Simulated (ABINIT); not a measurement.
## Geometry relaxation of Co (part 1 of 4)

System: Co (P6₃/mmc, 2 atoms in the cell).
Method: Kohn-Sham DFT of a periodic cell, LDA, JTH PAW LDA v2.0, spin-polarised (ABINIT 10.8.3).

The structure derives from a Materials Project entry.

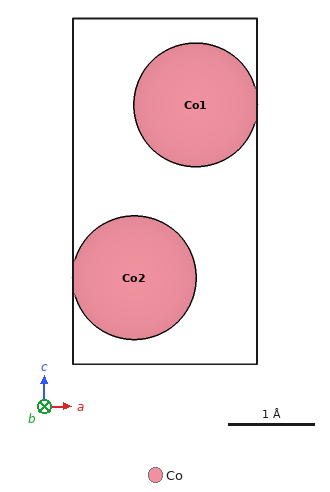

Figure 1. The structure as given in the input (spheres-only view of the cell of the calculation, along the b axis; atoms are numbered from 1 in the order of the input).

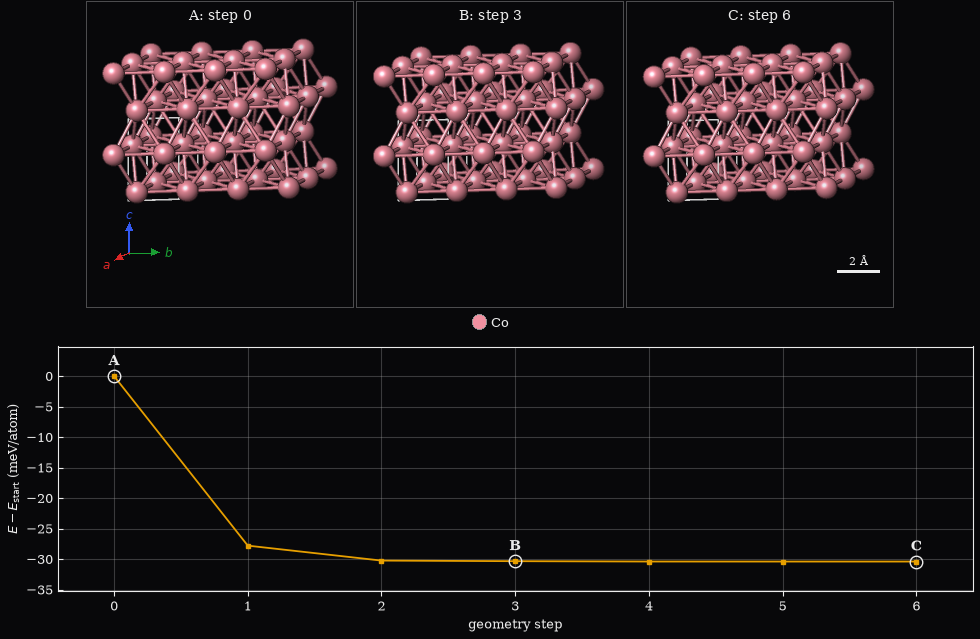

Figure 2. Frames of the relaxation (ball-and-stick view of the cell of the calculation, repeated 3 × 4 × 2, seen slightly off an axis) above the curves, on which the letters mark them (steps are counted from 0).

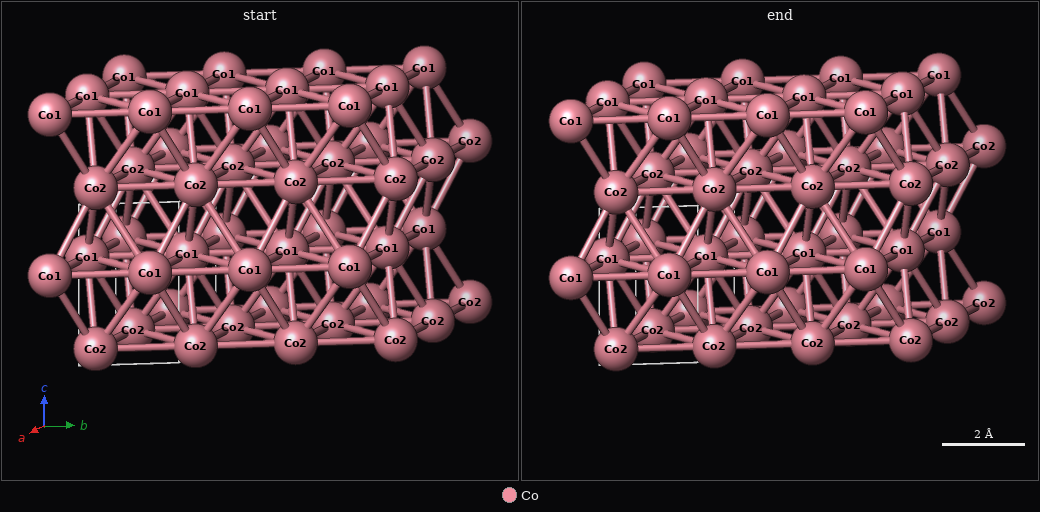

Figure 3. Before (left) and after (right) the relaxation, at one scale (ball-and-stick view of the cell of the calculation, repeated 3 × 4 × 2, seen slightly off an axis). After 6 geometry steps the energy has fallen by 30.4 meV per atom. All forces vanish by symmetry, so only the cell relaxes. No atom moves by more than 0.005 Å relative to the cell. Cell: a = b 2.472 → 2.430 Å (−1.7 %), c 4.021 → 3.916 Å (−2.6 %). Volume −5.9 %. Among the contacts that change: Co1–Co2 2.466 → 2.409 Å, Co1–Co1 2.472 → 2.430 Å. The space group stays P6_3/mmc (No. 194). (Atoms are counted from 1 in the order of the input.)

These pictures come from the run below.

### Input file
```
pp_dirpath "./"
pseudos "Co.LDA_PW-JTH.xml"

acell 3*1.0
rprim
     4.6714027971     0.0000000000     0.0000000000
    -2.3357013986     4.0455534936     0.0000000000
     0.0000000000     0.0000000000     7.5988610189
ntypat 1
znucl 27
natom 2
typat 1 1
xcart
     1.2359999517     0.7136049047     3.0158580600
    -0.0000000001     1.4272098096     1.0052860200 Angstrom
chkprim 0
chksymtnons 0
tolsym 1.0e-6

ecut 26.0
pawecutdg 48.0

kptopt 1
ngkpt 7 7 4
nshiftk 1
shiftk 0.0 0.0 0.0

ixc 7

nband 22
occopt 3
tsmear 0.00183747

nsppol 2
spinat
     0.0000000000     0.0000000000     2.0000000000
     0.0000000000     0.0000000000     2.0000000000

nstep 100
tolvrs 1.0e-9

iomode 3
prtwf 0
prtden 0
prteig 0
prtebands 0
enunit 1

ionmov 2
ntime 60
tolmxf 5.0e-5
optcell 2
dilatmx 1.08
ecutsm 0.5
```

Launched with:
```bash
abinit run.abi > log 2>&1
```

### Log
```
.Version 10.8.3 of ABINIT
 Symmetries : space group P6_3/m m c (#194); Bravais hP (primitive hexag.)
================================================================================
 Values of the parameters that define the memory need of the present run
     intxc =       0    ionmov =       2      iscf =      17    lmnmax =      18
     lnmax =       6     mgfft =      40  mpssoang =       3    mqgrid =    3001
     natom =       2  nloc_mem =       2    nspden =       2   nspinor =       1
    nsppol =       2      nsym =      24    n1xccc =       1    ntypat =       1
    occopt =       3   xclevel =       1
       mpw =        1162          nfft =       23040          nkpt =          24
 PAW method is used; the additional fine FFT grid is defined by:
   mgfftf=        54    nfftf =     55296
================================================================================
================================================================================

--------------------------------------------------------------------------------
------------- Echo of variables that govern the present computation ------------
--------------------------------------------------------------------------------
 -outvars: echo values of preprocessed input variables --------
            acell      1.0000000000E+00  1.0000000000E+00  1.0000000000E+00 Bohr
              amu      5.89332000E+01
          chkprim           0
      chksymtnons           0
          dilatmx      1.08000000E+00
             ecut      2.60000000E+01 Hartree
           ecutsm      5.00000000E-01 Hartree
           enunit           1
           ionmov           2
              ixc           7
         kptrlatt        7    0    0      0    7    0      0    0    4
          kptrlen      3.03954441E+01
            natom           2
            nband          22
            ngfft          24      24      40
          ngfftdg          32      32      54
             nkpt          24
           nspden           2
           nsppol           2
            nstep         100
             nsym          24
            ntime          60
           ntypat           1
           occopt           3
          optcell           2
        pawecutdg      4.80000000E+01 Hartree
           prtden           0
        prtebands           0
           prteig           0
            prtwf           0
            rprim      4.6714027971E+00  0.0000000000E+00  0.0000000000E+00
                      -2.3357013986E+00  4.0455534936E+00  0.0000000000E+00
                       0.0000000000E+00  0.0000000000E+00  7.5988610189E+00
          spgroup         194
           spinat      0.0000000000E+00  0.0000000000E+00  2.0000000000E+00
                       0.0000000000E+00  0.0000000000E+00  2.0000000000E+00
           tolsym      1.00000000E-06
           tolvrs      1.00000000E-09
           tsmear      1.83747000E-03 Hartree
            typat      1  1
           useylm           1
           xangst      1.2359999512E+00  7.1360490501E-01  3.0158580593E+00
                       4.2138525375E-10  1.4272098093E+00  1.0052860207E+00
            xcart      2.3357013994E+00  1.3485178326E+00  5.6991457667E+00
                       7.9630272308E-10  2.6970356638E+00  1.8997152573E+00
             xred      6.6666666701E-01  3.3333333367E-01  7.5000000034E-01
                       3.3333333368E-01  6.6666666701E-01  2.5000000034E-01
            znucl       27.00000

================================================================================

 chkinp: Checking input parameters for consistency.

================================================================================
== DATASET  1 ==================================================================

--- !DatasetInfo
iteration_state: {dtset: 1, }
dimensions: {natom: 2, nkpt: 24, mband: 22, nsppol: 2, nspinor: 1, nspden: 2, mpw: 1162, }
cutoff_energies: {ecut:  26.0, pawecutdg:  48.0, }
electrons: {nelect:   3.40000000E+01, charge:   0.00000000E+00, occopt:   3.00000000E+00, tsmear:   1.83747000E-03, }
meta: {optdriver: 0, ionmov: 2, optcell: 2, iscf: 17, paral_kgb: 0, }
...

 Exchange-correlation functional for the present dataset will be:
  LDA: Perdew-Wang 92 LSD fit to Ceperley-Alder data - ixc=7
  J.P.Perdew and Y.Wang, PRB 45, 13244 (1992)

 Real(R)+Recip(G) space primitive vectors, cartesian coordinates (Bohr,Bohr^-1):
 R(1)=  4.6714028  0.0000000  0.0000000  G(1)=  0.2140685  0.1235925  0.0000000
 R(2)= -2.3357014  4.0455535  0.0000000  G(2)=  0.0000000  0.2471850  0.0000000
 R(3)=  0.0000000  0.0000000  7.5988610  G(3)=  0.0000000  0.0000000  0.1315987
 Unit cell volume ucvol=  1.4360639E+02 bohr^3
 Angles (23,13,12)=  9.00000000E+01  9.00000000E+01  1.20000000E+02 degrees

 Coarse grid specifications (used for wave-functions):

 getcut: wavevector=  0.0000  0.0000  0.0000  ngfft=  24  24  40
         ecut(hartree)=     30.326   => boxcut(ratio)=   2.07247

 Fine grid specifications (used for densities):

 getcut: wavevector=  0.0000  0.0000  0.0000  ngfft=  32  32  54
         ecut(hartree)=     55.987   => boxcut(ratio)=   2.03373

--- Pseudopotential description ------------------------------------------------
- pspini: atom type   1  psp file is ./Co.LDA_PW-JTH.xml
 Pseudopotential format is: paw10
 basis_size (lnmax)=  6 (lmn_size= 18), orbitals=   0   0   1   1   2   2
 Spheres core radius: rc_sph= 2.10903434
 Shapefunction is SIN type: shapef(r)=[sin(pi*r/rshp)/(pi*r/rshp)]**2
 Radius for shape functions =  1.60384542
 Compensation charge density is not taken into account in XC energy/potential

   9.92764661E+02                                ecore*ucvol(ha*bohr**3)
--------------------------------------------------------------------------------

================================================================================

=== [ionmov= 2] Broyden-Fletcher-Goldfarb-Shanno method (forces)
================================================================================

--- Iteration: ( 1/60) Internal Cycle: (1/1)
--------------------------------------------------------------------------------

---SELF-CONSISTENT-FIELD CONVERGENCE--------------------------------------------

--- !BeginCycle
iteration_state: {dtset: 1, itime: 1, icycle: 1, }
solver: {iscf: 17, nstep: 100, nline: 4, wfoptalg: 10, }
tolerances: {tolvrs: 1.00E-09, }
...

     iter   Etot(hartree)      deltaE(h)  residm     nres2   difmagsph maxmagsph
 ETOT  1  -288.29502073214    -2.883E+02 3.063E+01 1.315E+02 4.702E-01 4.702E-01
 ETOT  2  -293.06790765961    -4.773E+00 2.711E-01 1.015E+01 6.665E-01 1.137E+00
 ETOT  3  -293.07144283335    -3.535E-03 1.619E-01 1.400E+00 1.739E-01 1.311E+00
 ETOT  4  -293.07276454130    -1.322E-03 1.973E-02 4.915E+00 1.099E-01 1.421E+00
 ETOT  5  -293.07371512391    -9.506E-04 1.119E-02 8.425E-01 3.354E-02 1.454E+00
 ETOT  6  -293.07490504085    -1.190E-03 2.171E-03 1.343E-01 9.770E-02 1.552E+00
 ETOT  7  -293.07444786835     4.572E-04 4.929E-03 1.092E-01 7.136E-03 1.559E+00
 ETOT  8  -293.07446411312    -1.624E-05 1.587E-03 1.812E-02 1.460E-02 1.574E+00
 ETOT  9  -293.07444356559     2.055E-05 1.581E-03 3.275E-03 5.628E-04 1.574E+00
 ETOT 10  -293.07443807101     5.495E-06 2.942E-04 1.017E-05 1.033E-03 1.575E+00
 ETOT 11  -293.07443820883    -1.378E-07 4.631E-04 2.074E-05 2.662E-04 1.575E+00
 ETOT 12  -293.07443819774     1.110E-08 8.451E-05 2.630E-06 1.365E-04 1.575E+00
 ETOT 13  -293.07443819767     6.867E-11 1.267E-04 6.486E-08 4.486E-05 1.575E+00
 ETOT 14  -293.07443819783    -1.637E-10 2.240E-05 3.828E-08 2.255E-06 1.575E+00
 ETOT 15  -293.07443819780     2.598E-11 3.436E-05 1.159E-09 9.351E-07 1.575E+00
 ETOT 16  -293.07443819781    -2.217E-12 5.981E-06 5.366E-10 4.626E-07 1.575E+00

 At SCF step   16       nres2   =  5.37E-10 < tolvrs=  1.00E-09 =>converged.

 Cartesian components of stress tensor (hartree/bohr^3)
  sigma(1 1)=  4.66935885E-04  sigma(3 2)=  0.00000000E+00
  sigma(2 2)=  4.66935885E-04  sigma(3 1)=  0.00000000E+00
  sigma(3 3)=  5.31198222E-04  sigma(2 1)=  6.00717071E-13

--- !ResultsGS
iteration_state: {dtset: 1, itime: 1, icycle: 1, }
comment   : Summary of ground state results
lattice_vectors:
- [  4.6714028,   0.0000000,   0.0000000, ]
- [ -2.3357014,   4.0455535,   0.0000000, ]
- [  0.0000000,   0.0000000,   7.5988610, ]
lattice_lengths: [   4.67140,    4.67140,    7.59886, ]
lattice_angles: [ 90.000,  90.000, 120.000, ] # degrees, (23, 13, 12)
lattice_volume:   1.4360639E+02
convergence: {deltae: -2.217E-12, res2:  5.366E-10, residm:  5.981E-06, diffor: null, }
etotal    :  -2.93074438E+02
entropy   :   0.00000000E+00
fermie    :   5.25626581E-01
cartesian_stress_tensor: # hartree/bohr^3
- [  4.66935885E-04,   6.00717071E-13,   0.00000000E+00, ]
- [  6.00717071E-13,   4.66935885E-04,   0.00000000E+00, ]
- [  0.00000000E+00,   0.00000000E+00,   5.31198222E-04, ]
pressure_GPa:  -1.4368E+01
xred      :
- [  6.6667E-01,   3.3333E-01,   7.5000E-01, Co]
- [  3.3333E-01,   6.6667E-01,   2.5000E-01, Co]
cartesian_forces: # hartree/bohr
- [  1.98141080E-29,  -4.47187514E-29,  -0.00000000E+00, ]
- [ -1.98141080E-29,   4.47187514E-29,  -0.00000000E+00, ]
force_length_stats: {min:   4.89118145E-29, max:   4.89118145E-29, mean:   4.89118145E-29, }
...

 Integrated electronic and magnetization densities in atomic spheres:
 ------------------------------------------------------------------------------------------------------------
 Radius=ratsph(iatom), smearing ratsm=  0.0000. Diff(up-dn)=approximate z local magnetic moment.
    Atom    Radius    up_density   dn_density  Total(up+dn)  Diff(up-dn)
    1 Co   2.10903     8.579434     7.004402     15.583835     1.575032
    2 Co   2.10903     8.579434     7.004402     15.583835     1.575032
 ------------------------------------------------------------------------------------------------------------
  Sum:                17.158867    14.008803     31.167670     3.150064
 Total magnetization (from the atomic spheres):                3.150064
 Total magnetization (exact up - dn):                          3.046558

---OUTPUT-----------------------------------------------------------------------

 Cartesian coordinates (xcart) [bohr]
  2.33570139936297E+00  1.34851783257026E+00  5.69914576673271E+00
  7.96302723082786E-10  2.69703566377026E+00  1.89971525728271E+00
 Reduced coordinates (xred)
  6.66666667013619E-01  3.33333333672040E-01  7.50000000336591E-01
  3.33333333680286E-01  6.66666667005374E-01  2.50000000336591E-01
 Cartesian forces (fcart) [Ha/bohr]; max,rms= 4.47188E-29 2.82392E-29 (free atoms)
  1.98141080027166E-29 -4.47187513935719E-29 -0.00000000000000E+00
 -1.98141080027166E-29  4.47187513935719E-29 -0.00000000000000E+00
 Gradient of E wrt nuclear positions in reduced coordinates (gred)
 -9.25596795459320E-29  2.27191940703651E-28 -0.00000000000000E+00
  9.25596795459320E-29 -2.27191940703651E-28 -0.00000000000000E+00
 Scale of Primitive Cell (acell) [bohr]
  1.00000000000000E+00  1.00000000000000E+00  1.00000000000000E+00
 Real space primitive translations (rprimd) [bohr]
  4.67140279710000E+00  0.00000000000000E+00  0.00000000000000E+00
 -2.33570139860000E+00  4.04555349360000E+00  0.00000000000000E+00
  0.00000000000000E+00  0.00000000000000E+00  7.59886101890000E+00
 Unitary Cell Volume (ucvol) [Bohr^3]=  1.43606390352535E+02
 Angles (23,13,12)= [degrees]
  9.00000000000000E+01  9.00000000000000E+01  1.20000000000521E+02
 Lengths [Bohr]
  4.67140279710000E+00  4.67140279712649E+00  7.59886101890000E+00
 Stress tensor in cartesian coordinates (strten) [Ha/bohr^3]
  4.66935884549387E-04  6.00717071076987E-13  0.00000000000000E+00
  6.00717071076987E-13  4.66935884508142E-04  0.00000000000000E+00
  0.00000000000000E+00  0.00000000000000E+00  5.31198221732573E-04
 Total energy (etotal) [Ha]= -2.93074438197807E+02

--- Iteration: ( 2/60) Internal Cycle: (1/1)
--------------------------------------------------------------------------------

---SELF-CONSISTENT-FIELD CONVERGENCE--------------------------------------------

--- !BeginCycle
iteration_state: {dtset: 1, itime: 2, icycle: 1, }
solver: {iscf: 17, nstep: 100, nline: 4, wfoptalg: 10, }
tolerances: {tolvrs: 1.00E-09, }
...

     iter   Etot(hartree)      deltaE(h)  residm     nres2   difmagsph maxmagsph
 ETOT  1  -293.22239427415    -2.932E+02 7.470E+01 1.699E+02 1.415E+00 1.415E+00
 ETOT  2  -293.41473772981    -1.923E-01 1.346E+00 3.846E+02 1.886E-01 1.226E+00
 ETOT  3  -293.06517859619     3.496E-01 1.842E-01 9.810E-01 2.677E-01 1.494E+00
 ETOT  4  -293.07656711915    -1.139E-02 2.858E-02 3.125E-01 2.186E-02 1.516E+00
 ETOT  5  -293.07645113049     1.160E-04 4.999E-04 2.994E-02 1.497E-02 1.531E+00
 ETOT  6  -293.07646972900    -1.860E-05 3.941E-04 5.383E-03 5.062E-03 1.536E+00
 ETOT  7  -293.07648019812    -1.047E-05 5.067E-05 9.532E-04 3.443E-03 1.539E+00
 ETOT  8  -293.07647995836     2.398E-07 1.104E-05 2.610E-04 1.294E-03 1.541E+00
 ETOT  9  -293.07647996651    -8.148E-09 2.616E-06 1.725E-05 2.975E-04 1.540E+00
 ETOT 10  -293.07647996515     1.364E-09 2.224E-06 1.794E-06 9.493E-05 1.541E+00
 ETOT 11  -293.07647996505     9.396E-11 5.422E-07 1.802E-07 2.756E-05 1.541E+00
 ETOT 12  -293.07647996499     6.048E-11 6.204E-07 9.545E-09 7.902E-06 1.541E+00
 ETOT 13  -293.07647996499     3.183E-12 1.709E-07 1.559E-10 1.050E-06 1.541E+00

 At SCF step   13       nres2   =  1.56E-10 < tolvrs=  1.00E-09 =>converged.

 Cartesian components of stress tensor (hartree/bohr^3)
  sigma(1 1)=  1.24051224E-04  sigma(3 2)=  0.00000000E+00
  sigma(2 2)=  1.24051224E-04  sigma(3 1)=  0.00000000E+00
  sigma(3 3)=  1.91583529E-04  sigma(2 1)=  6.51585670E-13
```

The LDA cell relaxation behind this (2 atoms in its input) took 3.7 min on one thread of Intel Xeon Platinum 8375C (Ice Lake). The host was shared with other jobs.
